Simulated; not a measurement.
## Single-point calculation, with input and output: Ge₁₆PH₃ (part 1 of 2)

The run: single-point calculation of Ge₁₆PH₃ (slab, 20 atoms in the cell). Method and program: DFT PBE+D3(BJ), scalar-relativistic, plane waves, PAW, no spin polarisation.

The structure derives from an entry of the Crystallography Open Database. It belongs to a series of runs on one base structure; here: the whole at its places in the relaxed adsorbed structure. Figures and captions count atoms from 1; the log counts them from 0 in places.

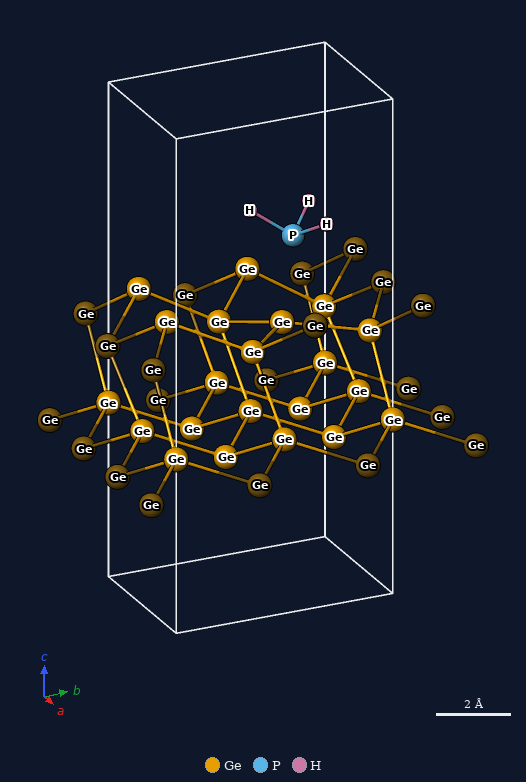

The structure as given in the input (ball-and-stick view of the cell of the calculation, with the vacuum cut short, seen slightly off an axis; neighbours outside the cell are drawn fainter). An atom can appear more than once, as a periodic image.

## Input
```yaml
crystal:
  lattice:
    - [8.0601468051, 0.0, 0.0]
    - [-4.0300734025, 6.9802918914, 0.0]
    - [0.0, 0.0, 24.1908764426]
  atoms:
    - { symbol: Ge, position: [0.6666666667, 0.3333333333, 0.3307031897] }
    - { symbol: Ge, position: [0.6666666667, 0.8333333333, 0.3307031897] }
    - { symbol: Ge, position: [0.1666666667, 0.3333333333, 0.3307031897] }
    - { symbol: Ge, position: [0.1666666667, 0.8333333333, 0.3307031897] }
    - { symbol: Ge, position: [0.5, 0.5, 0.3647092039] }
    - { symbol: Ge, position: [0.5, 0.0, 0.3647092039] }
    - { symbol: Ge, position: [0.0, 0.5, 0.3647092039] }
    - { symbol: Ge, position: [0.0, 0.0, 0.3647092039] }
    - { symbol: Ge, position: [-0.1548345005, 0.4019853049, 0.4593386106] }
    - { symbol: Ge, position: [-0.1550401753, -0.0568636418, 0.4592423728] }
    - { symbol: Ge, position: [0.3199608093, 0.4102364814, 0.4594596827] }
    - { symbol: Ge, position: [0.3024860003, -0.098649657, 0.4536607915] }
    - { symbol: Ge, position: [0.6785141587, 0.5892525119, 0.4740969146] }
    - { symbol: Ge, position: [0.6391764316, 0.0696200403, 0.4952825889] }
    - { symbol: Ge, position: [0.1729758267, 0.5873569806, 0.5023061616] }
    - { symbol: Ge, position: [0.1728744689, 0.085941934, 0.5022116763] }
    - { symbol: P, position: [0.7392727306, 0.621264555, 0.5758687882] }
    - { symbol: H, position: [0.662048783, 0.7187823777, 0.6059378015] }
    - { symbol: H, position: [0.6606102581, 0.4487717826, 0.6070483477] }
    - { symbol: H, position: [0.9299904326, 0.7166562919, 0.5967152685] }
basis:
  ecutwfc: 420
kpoints:
  mp_grid: { grid: [3, 3, 1] }
hamiltonian:
  xc: pbe
  dispersion: d3bj
scf:
  occupations: { method: gaussian, width: 0.1 }
output:
  forces: true
  eigenvalues: true
  write_density: true
  volumetric_format: npy
efield:
  axis: 3
  dipole_correction: true
  ramp_width: 0.04
```

Run on 4 threads of Intel Xeon (Granite Rapids), 32 GiB of memory available, shared host.

Launched with:
```bash
dft run input.yaml --threads 4 --pin off --max-ram 10240MiB --backend cpu --events-out ev --progress --plain --runs-dir out
```

## What the program printed
```
Engine: dft, x86_64-unknown-linux-gnu
Pseudopotentials: kind: paw
Pseudopotential: Ge, paw, valence charge 14, recommended cutoff 420 eV (normal), Ge.paw
Pseudopotential: P, paw, valence charge 5, recommended cutoff 420 eV (normal), P.paw
Pseudopotential: H, paw, valence charge 1, recommended cutoff 420 eV (normal), H.paw
Functional definition: PBE
  parameter kappa = 0.804
  parameter beta = 0.06672455060314922
  exchange = pbe_x(kappa = kappa, mu = beta*pi^2/3)
  correlation = pbe_c(beta = beta)
Crystal: 20 atoms, lattice volume = 1361.031 Å³
Basis set: ecut = 420 eV, 26763 PW (Γ), exchange–correlation on 108×108×324 points (8 copies of the dense FFT grid, shifted against one another)
Bands: 140, of which v1, the nominal top of the filled ones, is band 116 counted from 1 (115 counted from 0)
Symmetry: 1 space group operations
Space group: P1 (ITA 1), of the structure as read, at distance tolerance 1.1e-4 Å
k-points: 5 of 9 (time reversal used)
Non-local potential: Ge, projectors of the file, l = 0: 2, l = 1: 2, l = 2: 3, l = 3: 1
Non-local potential: P, projectors of the file, l = 0: 2, l = 1: 2, l = 2: 2
Non-local potential: H, projectors of the file, l = 0: 2, l = 1: 1
PAW form: soft (Blöchl's): semilocal exchange-correlation on the pseudo side does not see the compensation charge
PAW one-centre angular grid: Ge, 590 points (default); XC on 64 Gauss nodes
PAW one-centre angular grid: P, 110 points (default); XC on 64 Gauss nodes
PAW one-centre angular grid: H, 110 points (default); XC on 64 Gauss nodes
Initial density: superposition of atomic densities (neutral atoms: chi_scale 0, normalization atom), corrected by the library's trained network
Initial wavefunctions: pseudopotential atomic-orbital guess
Functional: x = pbe(κ = 0.804, μ = 0.2195149727645171), c = pbe(β = 0.06672455060314922)
SCF iter   1: F=—  HF=-69521.225663 eV  |F-HF|=—  |Δ(HF+E_count)|=         —  Δρ=1.89e-3  dr2=1.73e-1  ethr=1.77e-3  p=0.213 e·Å  D=2.83e-2 V/Å  ΔV_dip=-0.68 eV  dr2_dipole=4.45e-5  V_vac-E_F(+/−)=3.66/4.34 eV  ⟨swp⟩=7.2  Hψ=2798  notcnv=0  defer=6
efield: sawtooth ramp at fractional position 0.9489 (placed from the atoms, in the widest stretch of the axis that holds none; the zero of the levels goes with the place), width 0.0400; the density the first Hamiltonian is built on has a dipole p = 0.213 e·Å; the dipole correction subtracts the counter field D = 2.83e-2 V/Å, which shifts the + side's vacuum level by -0.68 eV against the − side's; the planar-averaged density in the ramp window peaks in size at 5.8e-6 e/Å³
preconditioner: auto → LDOS  [insulator: Δε(μ)=0.278 eV  Ē_g=21.265 eV  σ=0.100 eV  W_gap=0.95  n_scr=212 (ndim 8)  ℏωp=15.3 eV  f_vac=0.659  D(μ)=1.03/eV (n_scr^D=2)  ε∞_Penn≈1.5  β→1.0]
SCF iter   2: F=—  HF=-69521.219906 eV  |F-HF|=—  |Δ(HF+E_count)|=   5.76e-3  Δρ=1.34e-3  dr2=9.57e-2  ethr=7.47e-5  p=0.388 e·Å  D=5.16e-2 V/Å  ΔV_dip=-1.25 eV  dr2_dipole=3.56e-5  V_vac-E_F(+/−)=3.08/4.32 eV  ⟨swp⟩=2.2  Hψ=1023  notcnv=0  defer=83
SCF iter   3: F=—  HF=-69521.193020 eV  |F-HF|=—  |Δ(HF+E_count)|=   2.69e-2  Δρ=2.78e-4  dr2=4.33e-3  ethr=4.13e-5  p=0.330 e·Å  D=4.38e-2 V/Å  ΔV_dip=-1.06 eV  dr2_dipole=3.43e-4  V_vac-E_F(+/−)=3.28/4.34 eV  ⟨swp⟩=2.0  Hψ=827  notcnv=0  defer=83
SCF iter   4: F=—  HF=-69521.192714 eV  |F-HF|=—  |Δ(HF+E_count)|=   3.05e-4  Δρ=9.85e-5  dr2=5.81e-4  ethr=1.87e-6  p=0.326 e·Å  D=4.33e-2 V/Å  ΔV_dip=-1.05 eV  dr2_dipole=4.51e-5  V_vac-E_F(+/−)=3.28/4.33 eV  ⟨swp⟩=2.0  Hψ=934  notcnv=0  defer=77
SCF iter   5: F=—  HF=-69521.192646 eV  |F-HF|=—  |Δ(HF+E_count)|=   6.84e-5  Δρ=2.94e-5  dr2=2.10e-5  ethr=2.51e-7  p=0.329 e·Å  D=4.37e-2 V/Å  ΔV_dip=-1.06 eV  dr2_dipole=7.13e-8  V_vac-E_F(+/−)=3.28/4.33 eV  ⟨swp⟩=2.0  Hψ=800  notcnv=0  defer=77
SCF iter   6: F=—  HF=-69521.192691 eV  |F-HF|=—  |Δ(HF+E_count)|=   4.52e-5  Δρ=1.12e-5  dr2=3.65e-6  ethr=9.06e-9  p=0.328 e·Å  D=4.37e-2 V/Å  ΔV_dip=-1.06 eV  dr2_dipole=1.78e-8  V_vac-E_F(+/−)=3.28/4.33 eV  ⟨swp⟩=2.4  Hψ=1021  notcnv=0  defer=77
SCF iter   7: F=—  HF=-69521.192694 eV  |F-HF|=—  |Δ(HF+E_count)|=   3.12e-6  Δρ=4.51e-6  dr2=5.07e-7  ethr=1.57e-9  p=0.328 e·Å  D=4.37e-2 V/Å  ΔV_dip=-1.06 eV  dr2_dipole=3.93e-9  V_vac-E_F(+/−)=3.28/4.33 eV  ⟨swp⟩=2.8  Hψ=1253  notcnv=0  defer=77
SCF iter   8: F=-69521.192695 eV  HF=-69521.192695 eV  |F-HF|=2.26e-7  |Δ(HF+E_count)|=   9.21e-7  Δρ=1.60e-6  dr2=4.52e-8  ethr=4.31e-11  p=0.328 e·Å  D=4.37e-2 V/Å  ΔV_dip=-1.06 eV  dr2_dipole=3.47e-10  V_vac-E_F(+/−)=3.28/4.33 eV  ⟨swp⟩=16.8  Hψ=3316  notcnv=0
SCF 1 converged in 8 iterations: F = -69521.192695 eV  dr2 = 4.52e-8
  greatest PAW one-centre occupation: 0.998 electrons in one spin orbital (limit 2), on the Ge atom at site 12 (counted from 0), in its partial waves of l = 2
SCF converged after 8 iterations
Free energy (F): -69521.192695 eV
Harris-Foulkes:  -69521.192695 eV  (|F-HF|=2.26e-7)
Internal energy: -69521.188083 eV  (E = F + TS)
E sigma→0 (E₀):  -69521.190389 eV
Entropy (-TS):   -0.004612 eV (-0.231 meV/atom)
Fermi energy:    -0.293145 eV
Dipole field:    D = 0.043660 V/Å  (p = 0.328391 e·Å, saw-weighted, corrected)
Work function:   Φ+ = 3.2757 eV   Φ− = 4.3319 eV
Levels:          The Fermi level and band energies are counted from a zero that moves with the ramp; work functions are not
--- Per-component energies (eV) ---
  E_band       = -4391.164603
  E_kinetic    = 1877.999017
  E_local      = -232481.953106  (includes V_loc(G=0)·N_el)
  E_nonlocal   = 6712.057988
  E_hartree    = 112788.517445
  E_xc         = -1290.052510
  E_vxc        = -1117.654415  (∫ρ·V_xc dr)
  E_paw        = -32864.139451  (= ΣΔE_a)
  E_vpaw       = -4971.202322  (= ΣTr[D̂ρ^β])
  E_aug_tail   = 0.001342  (compensation charges beyond the density's cutoff)
  E_efield     = 0.007169  (sawtooth field / dipole correction)
  E_vefield    = 12.549723  (∫n·V_field dr)
  E_ewald      = 75740.263399
  E_disp       = -3.889377  (pairwise vdW)
  E_smearing   = -0.004612  (= −TS)
  E_closure    = -0.000000  (closes the sum)
  Σ components = -69521.192695   (vs F -69521.192695, Δ=0.00e0)
--- Forces (eV/Å), atoms counted from 1 ---
  atom   1  Ge    -0.19093701     0.00393330    -0.04564664
  atom   2  Ge    -0.09218836    -0.16652907    -0.04685650
  atom   3  Ge    -0.20372995    -0.11608443    -0.24845115
  atom   4  Ge    -0.14236891    -0.08298013    -0.05819590
  atom   5  Ge    -0.07766546    -0.04403935    -0.15371265
  atom   6  Ge     0.29781817     0.17241637     0.26102706
  atom   7  Ge     0.28260968    -0.01914577     0.14866353
  atom   8  Ge     0.12767311     0.25621514     0.14366847
  atom   9  Ge    -0.00182773    -0.00138835    -0.00064163
  atom  10  Ge    -0.00155370    -0.00141083     0.00322419
  atom  11  Ge    -0.00127314    -0.00405051    -0.00309127
  atom  12  Ge     0.00191067     0.00348346    -0.00047370
  atom  13  Ge     0.00022199    -0.00086476    -0.00278432
  atom  14  Ge    -0.00048305     0.00034755    -0.00338081
  atom  15  Ge     0.00130518     0.00060023     0.00298552
  atom  16  Ge     0.00029911    -0.00049303     0.00243970
  atom  17  P      0.00371971     0.01422984     0.01441833
  atom  18  H      0.00978426    -0.00765493    -0.00603657
  atom  19  H     -0.00125302     0.00033702    -0.00199630
  atom  20  H     -0.01206576    -0.00692528    -0.00513203
  max |Σ_I F_I| component: 2.73e-5 eV/Å
--- Band table (eV; the first three rows and the last of 5) ---
  k-point 0: bands = ["-25.3094", "-25.2560", "-25.2376", "-25.1784", "-25.1689", "-25.0454", "-25.0307", "-25.0273", "-25.0155", "-25.0137", "-25.0024", "-24.9917", "-24.9906", "-24.9820", "-24.9735", "-24.9669", "-24.9653", "-24.9575", "-24.9552", "-24.9525", "-24.9482", "-24.9377", "-24.9351", "-24.9337", "-24.9196", "-24.9152", "-24.9115", "-24.9083", "-24.9062", "-24.9032", "-24.9010", "-24.8936", "-24.8855", "-24.8813", "-24.8777", "-24.8767", "-24.8611", "-24.8573", "-24.8525", "-24.8479", "-24.8460", "-24.8389", "-24.8343", "-24.8109", "-24.8064", "-24.8025", "-24.7859", "-24.7812", "-24.7775", "-24.7677", "-24.7656", "-24.7476", "-24.7475", "-24.7320", "-24.7162", "-24.7086", "-24.7034", "-24.6947", "-24.6939", "-24.6905", "-24.6880", "-24.6686", "-24.6591", "-24.6577", "-24.6392", "-24.6201", "-24.6179", "-24.6168", "-24.6168", "-24.6111", "-24.6069", "-24.6042", "-24.6014", "-24.6003", "-24.5844", "-24.5753", "-24.5723", "-24.5714", "-24.5645", "-24.5523", "-13.9166", "-12.4446", "-11.0809", "-10.6520", "-10.5363", "-9.9390", "-9.8749", "-9.2484", "-9.1476", "-8.5526", "-8.0679", "-7.8846", "-7.7644", "-7.7149", "-7.3699", "-7.2006", "-6.9672", "-6.2578", "-4.6897", "-3.4707", "-3.4304", "-3.2255", "-2.8664", "-2.6339", "-2.4866", "-2.4692", "-2.2731", "-2.1550", "-2.0650", "-1.8483", "-1.7432", "-1.2142", "-1.0747", "-0.8557", "-0.8019", "-0.7670", "-0.0693", "0.0629", "0.3397", "0.3703", "0.4242", "0.6485", "0.7584", "1.0093", "1.1988", "1.3096", "1.4335", "1.5706", "1.5936", "2.0779", "2.4266", "2.5360", "2.8230", "2.9807", "3.0972", "3.3044", "3.5211", "3.6173", "3.9538", "3.9831"]
```

Time and hardware: the PBE+D3(BJ) single point behind this (20 atoms in its input) needed 14 s (wall time) on 4 threads of Intel Xeon 6975P-C (Granite Rapids). The machine was shared with other jobs. The program was a development build.
